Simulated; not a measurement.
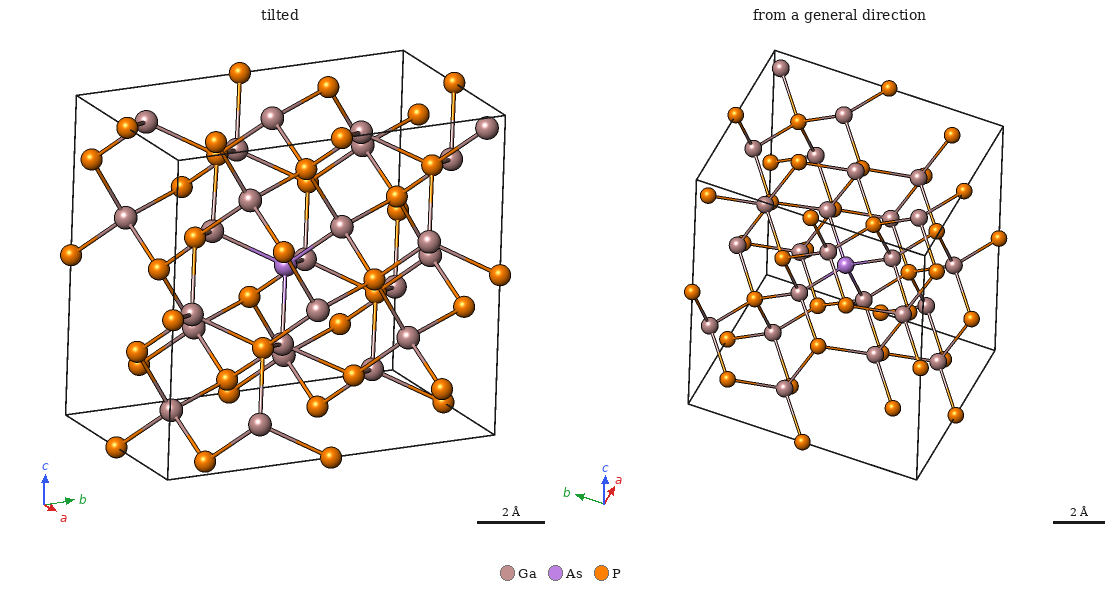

The image is a ball-and-stick drawing of a crystal, viewed slightly off an axis and from a general direction. Atoms at the boundary of the supercell (the box) are drawn once for each face, edge or corner they touch. The host is GaP, in a cell of 48 sites, and the cell is neutral.

What defect is present?

Answer. Arsenic on a phosphorus site (a substitutional impurity). It is bonded to four Ga in a tetrahedral arrangement at about 2.4 Å.

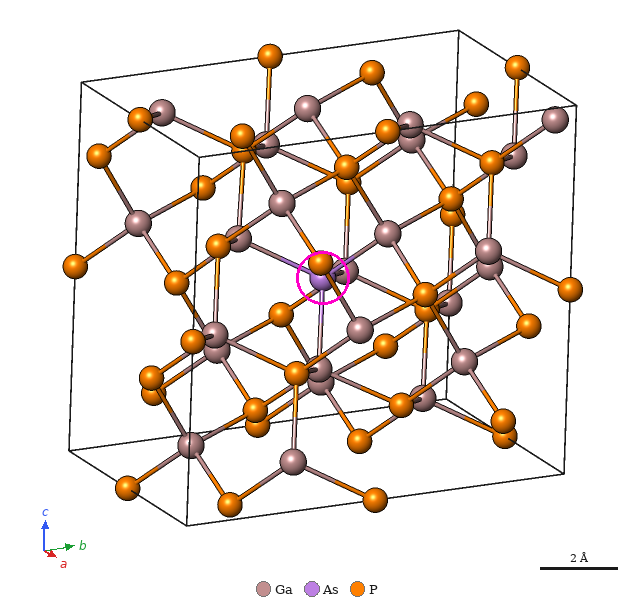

The same cell with a ring at the defect's site.

The atoms were relaxed in the host's cell with the program, DFT PBE, scalar-relativistic, plane waves, PAW.

Run time: a run of the PBE relaxation behind this (48 atoms in its input) took 3 min of wall time on 4 threads of Arm Neoverse N1, with a peak memory of 2.7 GiB. The machine was shared with other jobs. The program was a development build.
